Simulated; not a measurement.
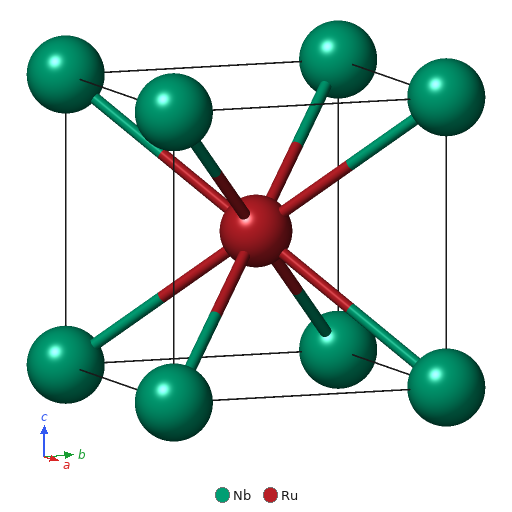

System: NbRu, space group Pm-3m (No. 221). The picture shows the cell.

Structure:
```yaml
crystal:
  lattice:
    - [3.17332, 0.00000, 0.00000]
    - [0.00000, 3.17332, 0.00000]
    - [0.00000, 0.00000, 3.17332]
  atoms:
    - { symbol: Nb, position: [0.00000, 0.00000, 0.00000] }
    - { symbol: Ru, position: [0.50000, 0.50000, 0.50000] }
```

How it was computed, with an electronic-structure code: energy, stress and cell of a relaxed crystal along a series of strains, atoms and what the cell freedom names relaxed within the symmetry; stress is positive in compression; plane waves with PAW datasets, Γ-centred k mesh; energies extrapolated to zero smearing. Level: PBE, no spin polarisation.

- wave cutoff: 420 eV
- k mesh: 14×14×14
- occupations: Gaussian
- smearing width: 0.1 eV
- strain kind: stretch along c with a and b held
- cell freedom: cell held, only c stretched

Predict the energy change and stress zz against strain. The strain takes the values −6, −4, −2, 0, 2, 4, 6 %.

The energy rises on both sides of the starting structure, which is therefore the lowest of these points. The energy change is 39.88 meV/atom at strain −6 % and 22.39 meV/atom at 6 %; the lowest computed point is at strain 0 % (0.00 meV/atom), and no other minimum shows. The stress zz falls from 16.53 GPa at strain −6 % to −8.54 GPa at 6 %, and changes sign near 0 %. The solid is metallic at every point.

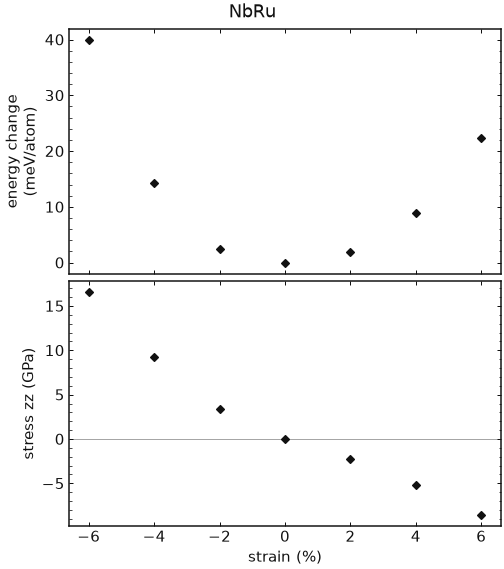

Timing: 7 timed runs behind this (PBE single point; inputs of 2 atoms) took 3.5 to 10 s of wall time each (median 7.6 s), on one thread (processor not recorded). The program was a development build.
